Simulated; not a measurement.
## Run report: Zr2HS4, single-point calculation

System: Zr2HS4 (slab, 14 atoms in the cell).
Method: DFT PBE+D3(BJ), scalar-relativistic, plane waves, PAW, PAW set soft_1, no spin polarisation.

The structure derives from an entry of the Crystallography Open Database. Figures and captions count atoms from 1; the log counts them from 0 in places.

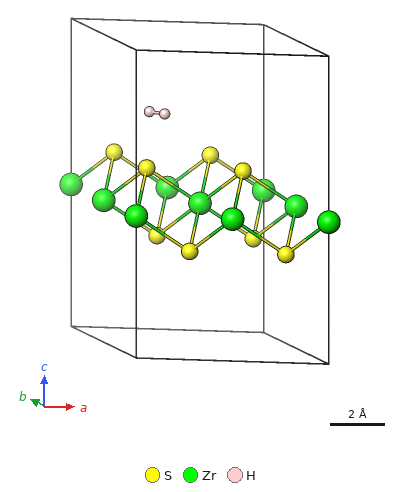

*The input geometry (ball-and-stick view of the cell of the calculation, with the vacuum cut short, seen slightly off an axis). An atom can appear more than once, as a periodic image.*

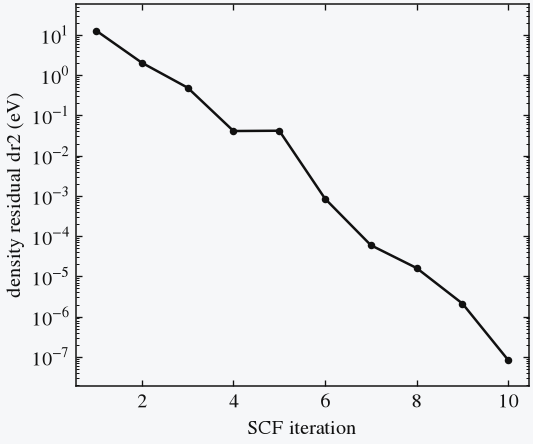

*Convergence of the self-consistent field: density residual dr2 against the SCF iteration.*

The residual falls almost steadily, with no more than small rises.

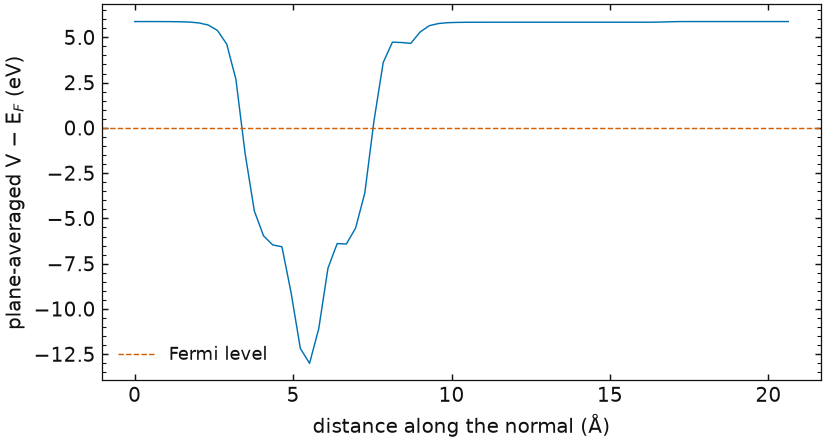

*Plane average of the electrostatic potential energy of an electron across the cell, from the Fermi level.*

The vacuum level lies 5.84 eV above the Fermi level on the upper side and 5.87 eV on the lower.

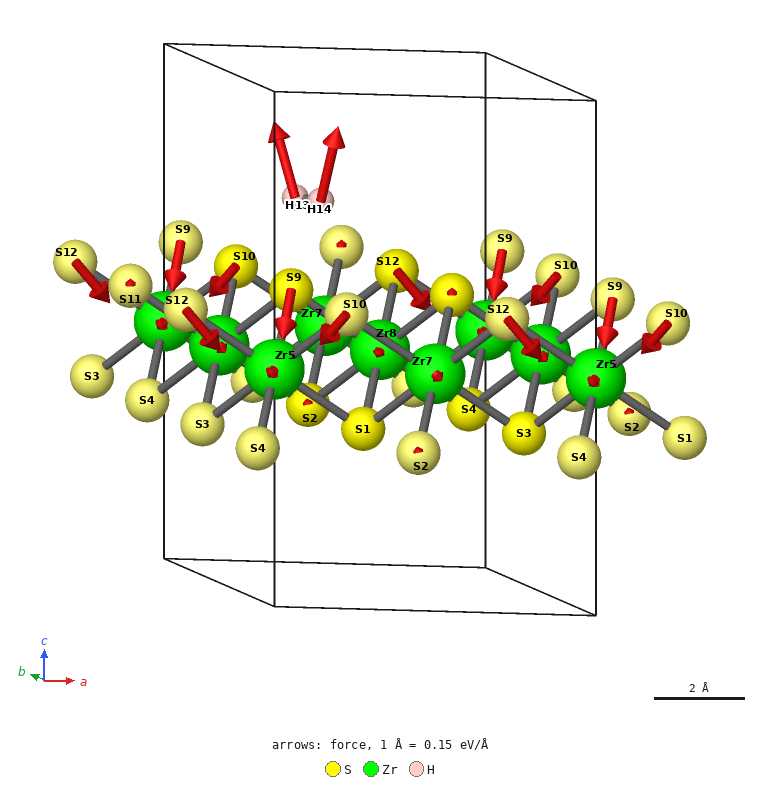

*Forces on the atoms as red arrows (ball-and-stick view of the cell of the calculation, with the vacuum cut short, seen slightly off an axis; neighbours outside the cell are drawn fainter; atoms are numbered from 1 in the order of the input); the smallest are left out.*

The largest act on H13, H14 (0.27 eV/Å); S9, S12 (0.20 eV/Å); S10 (0.17 eV/Å). The geometry is not a stationary point of this energy.

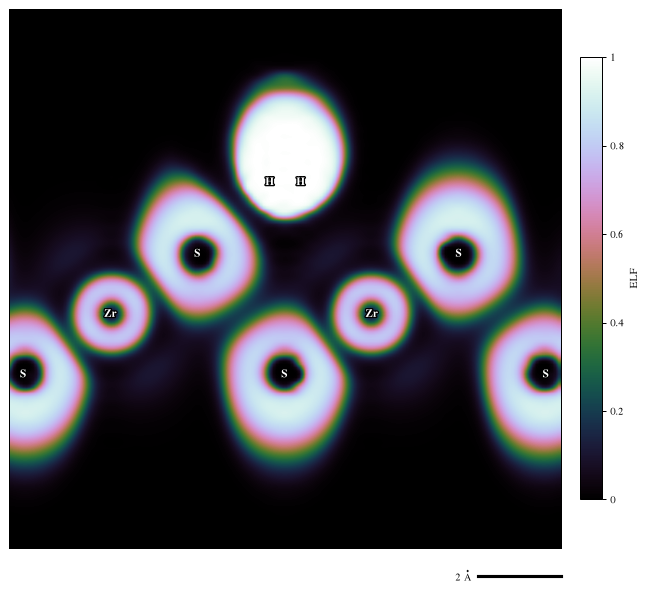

*ELF on the (110) plane of the calculation cell, a cut from vacuum to vacuum.*

Zr–S (2.56 Å): the ELF is about 0.40 at the midpoint. The strong features right at Zr lie inside the PAW spheres (semicore, d or f shells) and say nothing about bonding. In a PAW calculation such maps are meaningful between the atoms, not at the nuclei.

The input and output of the run follow.

**Input file**
```yaml
crystal:
  lattice:
    - [7.2976778227, 0.0, 0.0]
    - [-3.6488389114, 6.3199743831, 0.0]
    - [0.0, 0.0, 20.9171506047]
  atoms:
    - { symbol: S, position: [0.3333333333, 0.1666666667, 0.1912306354] }
    - { symbol: S, position: [0.3333333333, 0.6666666667, 0.1912306354] }
    - { symbol: S, position: [0.8333333333, 0.1666666667, 0.1912306354] }
    - { symbol: S, position: [0.8333333333, 0.6666666667, 0.1912306354] }
    - { symbol: Zr, position: [0.0, 0.0, 0.2609617058] }
    - { symbol: Zr, position: [0.0, 0.5, 0.2609617058] }
    - { symbol: Zr, position: [0.5, 0.0, 0.2609617058] }
    - { symbol: Zr, position: [0.5, 0.5, 0.2609617058] }
    - { symbol: S, position: [0.1666666667, 0.3333333333, 0.3306927762] }
    - { symbol: S, position: [0.1666666667, 0.8333333333, 0.3306927762] }
    - { symbol: S, position: [0.6666666667, 0.3333333333, 0.3306927762] }
    - { symbol: S, position: [0.6666666667, 0.8333333333, 0.3306927762] }
    - { symbol: H, position: [0.3036654916, 0.6963345084, 0.413400026] }
    - { symbol: H, position: [0.3630011751, 0.6369988249, 0.413400026] }
basis:
  ecutwfc: 420
kpoints:
  mp_grid: { grid: [6, 6, 1] }
hamiltonian:
  xc: pbe
  pseudopotentials: { kind: paw, paw: { folder: soft_1 } }
  dispersion: d3bj
scf:
  occupations: { method: gaussian, width: 0.05 }
output:
  forces: true
  eigenvalues: true
  write_density: true
  write_potential: true
  elf: true
  volumetric_format: npy
efield:
  axis: 3
  dipole_correction: true
  ramp_width: 0.04
```

Command:
```bash
dft run input.yaml --threads 2 --pin off --max-ram 6144MiB --backend cpu --events-out ev --progress --plain --runs-dir out
```

**What the program printed**
```
Engine: dft, aarch64-unknown-linux-gnu
Pseudopotentials: kind: paw
Pseudopotential: S, paw, valence charge 6, recommended cutoff 420 eV (normal), [file]
Pseudopotential: Zr, paw, valence charge 12, recommended cutoff 420 eV (normal), [file]
Pseudopotential: H, paw, valence charge 1, recommended cutoff 420 eV (normal), [file]
Functional definition: PBE
  parameter kappa = 0.804
  parameter beta = 0.06672455060314922
  exchange = pbe_x(kappa = kappa, mu = beta*pi^2/3)
  correlation = pbe_c(beta = beta)
Crystal: 14 atoms, lattice volume = 964.723 Å³
Basis set: ecut = 420 eV, 18825 PW (Γ), exchange–correlation on 100×100×288 points (8 copies of the dense FFT grid, shifted against one another)
Bands: 63, of which v1, the nominal top of the filled ones, is band 49 counted from 1 (48 counted from 0)
Symmetry: 2 space group operations
Space group: Cm (ITA 8), of the structure as read, at distance tolerance 9.9e-5 Å
k-points: 13 of 36 (time reversal used)
Non-local potential: S, projectors of the file, l = 0: 2, l = 1: 2, l = 2: 1
Non-local potential: Zr, projectors of the file, l = 0: 3, l = 1: 2, l = 2: 2, l = 3: 1
Non-local potential: H, projectors of the file, l = 0: 2, l = 1: 1
PAW form: soft (Blöchl's): semilocal exchange-correlation on the pseudo side does not see the compensation charge
PAW one-centre angular grid: S, 110 points (default); XC on 64 Gauss nodes
PAW one-centre angular grid: Zr, 590 points (default); XC on 64 Gauss nodes
PAW one-centre angular grid: H, 110 points (default); XC on 64 Gauss nodes
Initial wavefunctions: pseudopotential atomic-orbital guess
Functional: x = pbe(κ = 0.804, μ = 0.2195149727645171), c = pbe(β = 0.06672455060314922)
SCF iter   1: F=—  HF=-24009.131319 eV  |F-HF|=—  |Δ(HF+E_count)|=         —  Δρ=3.06e-2  dr2=1.28e1  ethr=3.10e-3  p=0.000 e·Å  D=3.99e-7 V/Å  ΔV_dip=-0.00 eV  dr2_dipole=9.98e-4  V_vac-E_F(+/−)=7.18/7.18 eV  ⟨swp⟩=8.2  Hψ=3856  notcnv=0  defer=4
efield: sawtooth ramp at fractional position 0.7823 (placed from the atoms, in the widest stretch of the axis that holds none; the zero of the levels goes with the place), width 0.0400; the density the first Hamiltonian is built on has a dipole p = 0.000 e·Å; the dipole correction subtracts the counter field D = 3.99e-7 V/Å, which shifts the + side's vacuum level by -0.00 eV against the − side's; the planar-averaged density in the ramp window peaks in size at 7.1e-7 e/Å³
preconditioner: auto → Resta (q_TF=auto, 1.864 Å⁻¹)  ε∞=2.4  [insulator: Δε(μ)=1.987 eV  Ē_g=8.331 eV  σ=0.050 eV  W_gap=1.00  n_scr=108 (ndim 8)  ℏωp=9.7 eV  f_vac=0.659  D(μ)=0.00/eV (n_scr^D=0)  ε∞_Penn≈2.4  vacuum switching on, ρ_ref=5.0e-3 e/Å³]
SCF iter   2: F=—  HF=-24005.594036 eV  |F-HF|=—  |Δ(HF+E_count)|=    3.54e0  Δρ=1.23e-2  dr2=2.03e0  ethr=3.10e-3  p=-0.021 e·Å  D=-3.85e-3 V/Å  ΔV_dip=0.08 eV  dr2_dipole=5.97e-4  V_vac-E_F(+/−)=6.69/6.61 eV  ⟨swp⟩=3.2  Hψ=1658  notcnv=0  defer=117
SCF iter   3: F=—  HF=-24005.299859 eV  |F-HF|=—  |Δ(HF+E_count)|=   2.94e-1  Δρ=6.27e-3  dr2=4.87e-1  ethr=2.07e-3  p=-0.000 e·Å  D=-7.97e-5 V/Å  ΔV_dip=0.00 eV  dr2_dipole=5.65e-4  V_vac-E_F(+/−)=6.10/6.10 eV  ⟨swp⟩=3.0  Hψ=1406  notcnv=0  defer=116
SCF iter   4: F=—  HF=-24005.233281 eV  |F-HF|=—  |Δ(HF+E_count)|=   6.66e-2  Δρ=2.15e-3  dr2=4.09e-2  ethr=4.97e-4  p=-0.013 e·Å  D=-2.51e-3 V/Å  ΔV_dip=0.05 eV  dr2_dipole=1.53e-3  V_vac-E_F(+/−)=6.03/5.98 eV  ⟨swp⟩=3.0  Hψ=1216  notcnv=0  defer=116
SCF iter   5: F=—  HF=-24005.240331 eV  |F-HF|=—  |Δ(HF+E_count)|=   7.05e-3  Δρ=8.27e-4  dr2=4.16e-2  ethr=4.17e-5  p=0.038 e·Å  D=7.14e-3 V/Å  ΔV_dip=-0.15 eV  dr2_dipole=9.10e-3  V_vac-E_F(+/−)=5.82/5.97 eV  ⟨swp⟩=2.2  Hψ=1374  notcnv=0  defer=117
SCF iter   6: F=—  HF=-24005.235227 eV  |F-HF|=—  |Δ(HF+E_count)|=   5.10e-3  Δρ=2.47e-4  dr2=8.51e-4  ethr=4.17e-5  p=0.005 e·Å  D=9.39e-4 V/Å  ΔV_dip=-0.02 eV  dr2_dipole=6.32e-5  V_vac-E_F(+/−)=5.87/5.88 eV  ⟨swp⟩=2.0  Hψ=970  notcnv=0  defer=117
SCF iter   7: F=—  HF=-24005.235376 eV  |F-HF|=—  |Δ(HF+E_count)|=   1.48e-4  Δρ=5.94e-5  dr2=5.95e-5  ethr=8.68e-7  p=0.008 e·Å  D=1.54e-3 V/Å  ΔV_dip=-0.03 eV  dr2_dipole=5.31e-6  V_vac-E_F(+/−)=5.84/5.87 eV  ⟨swp⟩=2.1  Hψ=1139  notcnv=0  defer=117
SCF iter   8: F=—  HF=-24005.235236 eV  |F-HF|=—  |Δ(HF+E_count)|=   1.39e-4  Δρ=2.29e-5  dr2=1.61e-5  ethr=6.08e-8  p=0.009 e·Å  D=1.74e-3 V/Å  ΔV_dip=-0.04 eV  dr2_dipole=1.91e-7  V_vac-E_F(+/−)=5.84/5.87 eV  ⟨swp⟩=2.6  Hψ=1309  notcnv=0  defer=117
SCF iter   9: F=—  HF=-24005.235234 eV  |F-HF|=—  |Δ(HF+E_count)|=   2.26e-6  Δρ=8.39e-6  dr2=2.11e-6  ethr=1.64e-8  p=0.009 e·Å  D=1.77e-3 V/Å  ΔV_dip=-0.04 eV  dr2_dipole=2.00e-9  V_vac-E_F(+/−)=5.84/5.87 eV  ⟨swp⟩=2.0  Hψ=1029  notcnv=0  defer=117
SCF iter  10: F=-24005.235234 eV  HF=-24005.235234 eV  |F-HF|=2.14e-8  |Δ(HF+E_count)|=   2.89e-7  Δρ=2.51e-6  dr2=8.30e-8  ethr=1.02e-10  p=0.009 e·Å  D=1.76e-3 V/Å  ΔV_dip=-0.04 eV  dr2_dipole=6.24e-10  V_vac-E_F(+/−)=5.84/5.87 eV  ⟨swp⟩=21.8  Hψ=8536  notcnv=0
SCF 1 converged in 10 iterations: F = -24005.235234 eV  dr2 = 8.30e-8
  greatest PAW one-centre occupation: 0.997 electrons in one spin orbital (limit 2), on the Zr atom at site 7 (counted from 0), in its partial waves of l = 0
WARN: The output density's exchange-correlation potential varies sharply where the density is thin. Do not read a vacuum level from v_tot or v_xc, or from such a field of the output density. On a cell that repeats whose density bears no net charge and no dipole along the vacuum's axis use v_es (v_loc + v_h of the components); under efield.dipole_correction with no amplitude use v_es + v_field, which holds any external_charges[].barrier, or the levels of the report's work_function block, which leave it out; under a non-zero efield.amplitude the vacuum is tilted and has no level; on a cell that repeats and bears such a dipole with no correction it is tilted too, and efield.dipole_correction with no amplitude gives each side of its ramp a level where efield: is served; in a cell that repeats whose density bears a net charge (total_charge, or a fill off its count) it is curved and has none; of a slab under crystal.periodic whose density bears no net charge use v_es, which has a level on each side, short of where the two are joined; of another it falls or rises all the way out and has none; of a slab beside external_charges read slab_vacuum_level instead, which it has where they leave it neutral. The grid or the basis barely resolves most such structure, and the values can differ between equally converged runs; as a rule a tighter scf.convergence.dr2_threshold does not remove it. Where the density itself ripples (under the LDA too) a higher basis.ecutwfc lessens it. The files hold the spikes' plane waves up to the density's cutoff. Files: v_tot_of_output_density and the like, and their columns of v_z.tsv (output.write_potential); v_xc_of_output_density and the like, and their columns of v_comp_z.tsv (output.write_potential_components). Measured: with its Gaussian average of σ = 0.25 Å subtracted twice, the exchange-correlation potential is over 0.1 eV at 47 of the grid points where the equally averaged density (valence and model cores) is under 1e-3 e/Å³, and 0.289 eV at the most among them, at an averaged density of 3.7e-7 e/Å³. The input density's (outcome.potential() and, of a run that writes arrays, v_tot and v_xc) is over 0.1 eV, so measured, at 14 points of its own thin density, 0.123 eV at the most. See output.write_potential in the manual, Limitations
SCF converged after 10 iterations
Free energy (F): -24005.235234 eV
Harris-Foulkes:  -24005.235234 eV  (|F-HF|=2.14e-8)
Internal energy: -24005.235234 eV  (E = F + TS)
E sigma→0 (E₀):  -24005.235234 eV
Fermi energy:    -2.046564 eV
Dipole field:    D = 0.001748 V/Å  (p = 0.009319 e·Å, saw-weighted, corrected)
Work function:   Φ+ = 5.8354 eV   Φ− = 5.8719 eV
Levels:          The Fermi level and band energies are counted from a zero that moves with the ramp; work functions are not
--- Per-component energies (eV) ---
  E_band       = -1587.999292
  E_kinetic    = 2135.098555
  E_local      = -45538.576294  (includes V_loc(G=0)·N_el)
  E_nonlocal   = 567.727417
  E_hartree    = 21559.940872
  E_xc         = -1350.770941
  E_vxc        = -1418.909641  (∫ρ·V_xc dr)
  E_paw        = -16722.814879  (= ΣΔE_a)
  E_vpaw       = -453.340171  (= ΣTr[D̂ρ^β])
  E_aug_tail   = -0.002098  (compensation charges beyond the density's cutoff)
  E_efield     = 0.000008  (sawtooth field / dipole correction)
  E_vefield    = 0.137040  (∫n·V_field dr)
  E_ewald      = 15347.232963
  E_disp       = -3.070836  (pairwise vdW)
  E_smearing   = -0.000000  (= −TS)
  E_closure    = 0.000000  (closes the sum)
  Σ components = -24005.235234   (vs F -24005.235234, Δ=0.00e0)
--- Forces (eV/Å), atoms counted from 1 ---
  atom   1  S      0.00655877    -0.00037207    -0.01444376
  atom   2  S     -0.00443876     0.00256272     0.02092704
  atom   3  S     -0.00278327     0.00160692    -0.01205795
  atom   4  S      0.00360160    -0.00549403    -0.01444376
  atom   5  Zr    -0.02400484     0.01385920    -0.03083133
  atom   6  Zr     0.02550746    -0.01524166    -0.02195271
  atom   7  Zr     0.02595340    -0.01446928    -0.02195271
  atom   8  Zr    -0.01153069     0.00665725    -0.02793069
  atom   9  S     -0.00750328    -0.12746737    -0.14939551
  atom  10  S     -0.10218161     0.05899458    -0.11692645
  atom  11  S     -0.00031056     0.00017930     0.02475124
  atom  12  S      0.10663834     0.07023172    -0.14939551
  atom  13  H     -0.08139604     0.04699403     0.25133014
  atom  14  H      0.06587723    -0.03803424     0.26241358
  max |Σ_I F_I| component: 9.16e-5 eV/Å
--- Band table (eV; the first three rows and the last of 13) ---
  k-point 0: bands = ["-51.4363", "-51.4168", "-51.4159", "-51.4149", "-29.6211", "-29.6190", "-29.6168", "-29.5015", "-29.4397", "-29.4393", "-29.4385", "-29.4046", "-29.4040", "-29.4032", "-29.3442", "-29.3437", "-15.0493", "-14.2084", "-14.1959", "-14.1944", "-13.8994", "-13.6657", "-13.6557", "-13.6535", "-7.5788", "-6.8675", "-6.8658", "-6.6247", "-6.0392", "-5.3802", "-5.3649", "-5.2083", "-5.2080", "-5.1929", "-5.0187", "-5.0098", "-5.0047", "-4.9162", "-4.8905", "-4.8747", "-3.8028", "-3.7869", "-3.6902", "-3.5355", "-3.5255", "-3.5192", "-3.2579", "-2.6004", "-2.6000", "-1.4943", "-1.4888", "-1.4607", "-0.9045", "-0.9042", "0.0073", "0.8551", "0.8557", "0.8559", "1.1795", "1.1800", "1.1814", "2.6043", "2.6241"]
  k-point 1: bands = ["-51.4349", "-51.4177", "-51.4159", "-51.4154", "-29.6093", "-29.6084", "-29.6006", "-29.4974", "-29.4434", "-29.4398", "-29.4388", "-29.4149", "-29.4145", "-29.4000", "-29.3628", "-29.3481", "-14.9770", "-14.2048", "-14.1690", "-14.1621", "-13.9090", "-13.7431", "-13.6992", "-13.6936", "-7.5235", "-6.7395", "-6.7044", "-6.5174", "-6.0287", "-5.5251", "-5.5157", "-5.4057", "-5.2239", "-5.1652", "-4.9939", "-4.9627", "-4.9350", "-4.8244", "-4.8027", "-4.7917", "-3.8504", "-3.8474", "-3.7790", "-3.7488", "-3.6467", "-3.5451", "-3.1676", "-3.0524", "-2.8048", "-1.4304", "-1.2331", "-1.2073", "-0.8366", "-0.6545", "0.1122", "0.7761", "0.7806", "0.7831", "1.0912", "1.0933", "1.0948", "2.2835", "2.5611"]
  k-point 2: bands = ["-51.4312", "-51.4211", "-51.4159", "-51.4156", "-29.5836", "-29.5828", "-29.5520", "-29.4863", "-29.4547", "-29.4451", "-29.4431", "-29.4368", "-29.4361", "-29.4139", "-29.3891", "-29.3591", "-14.7760", "-14.2688", "-14.0789", "-14.0705", "-13.9356", "-13.9004", "-13.8006", "-13.7953", "-7.4295", "-6.4095", "-6.3472", "-6.1801", "-5.9314", "-5.7145", "-5.6685", "-5.6158", "-5.3495", "-5.0622", "-4.9622", "-4.9419", "-4.9389", "-4.8719", "-4.6871", "-4.6235", "-4.4259", "-4.4060", "-3.9867", "-3.7420", "-3.7098", "-3.5559", "-3.3966", "-3.1725", "-2.9892", "-1.2965", "-0.9047", "-0.7159", "-0.6931", "-0.1679", "0.3716", "0.4780", "0.5002", "0.5852", "0.8967", "1.0051", "1.0073", "1.9342", "2.3468"]
  k-point 12: bands = ["-51.4270", "-51.4252", "-51.4168", "-51.4150", "-29.5682", "-29.5629", "-29.4869", "-29.4849", "-29.4694", "-29.4676", "-29.4611", "-29.4598", "-29.4389", "-29.4373", "-29.3765", "-29.3713", "-14.5054", "-14.4932", "-13.9906", "-13.9664", "-13.9525", "-13.9429", "-13.9072", "-13.9009", "-7.3894", "-6.1520", "-6.1171", "-5.9526", "-5.8825", "-5.8064", "-5.6853", "-5.6219", "-5.3710", "-5.0202", "-5.0021", "-4.9662", "-4.9651", "-4.8787", "-4.7283", "-4.6817", "-4.6661", "-4.6096", "-4.5024", "-3.7429", "-3.7118", "-3.4514", "-3.4481", "-3.1047", "-3.0446", "-1.1104", "-1.0961", "-0.3219", "-0.3173", "0.1606", "0.1901", "0.2735", "0.2753", "0.6225", "0.6837", "0.9821", "0.9906", "1.9903", "2.0716"]
```

**Key numbers**

| quantity | value |
| --- | --- |
| outcome | converged |
| electrons treated | 98 |
| free energy | −24005.2352 eV |
| vacuum level above the Fermi level, top face | 5.84 eV |
| vacuum level above the Fermi level, bottom face | 5.87 eV |
| Fermi energy | −2.047 eV |
| gap on the k-point mesh | 1.11 eV |
| vacuum level above the Fermi level (upper face) | 5.84 eV |
| largest force (length of the vector) | 0.273 eV/Å |
| hardware | 2 threads of Arm Neoverse V1, 24 GiB of memory available, shared host |
| wall time | 58 s (CPU time 1.9 min) |
| peak memory | 1.3 GiB |

Warnings of the run: the exchange-correlation potential is rough where the density is thin.
